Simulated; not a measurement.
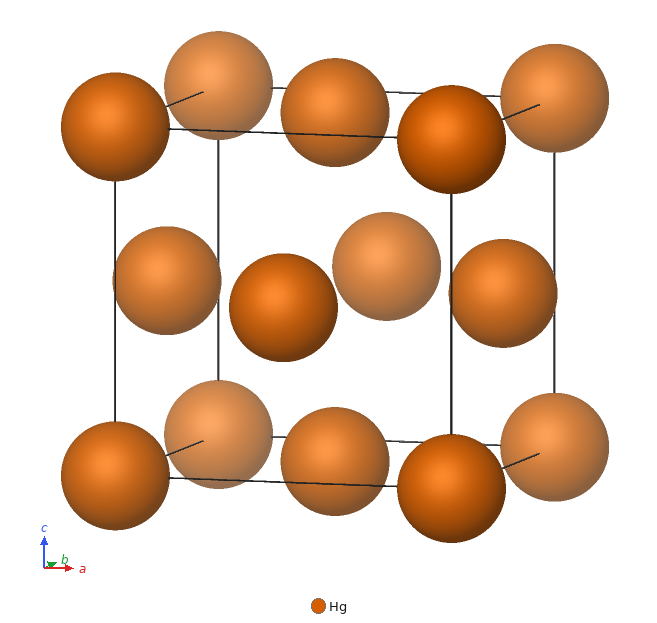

An orthographic spheres-only view of the structure, slightly off an axis. The parallelepiped is the conventional unit cell.

The element is mercury. Its lattice is face-centred cubic, its space group Fm-3m (No. 225). The arrangement is known as face-centred cubic (Cu type). The cell holds four atoms. The neighbours of Hg are twelve Hg in a cuboctahedral arrangement.

The initial geometry was a structure listed in the Materials Project. The cell was then strained or its atoms displaced on purpose. It went into a calculation with the program.

Timing: the PBEsol single point behind this took 1.6 s of wall time on one thread (processor not recorded). The program was a development build.
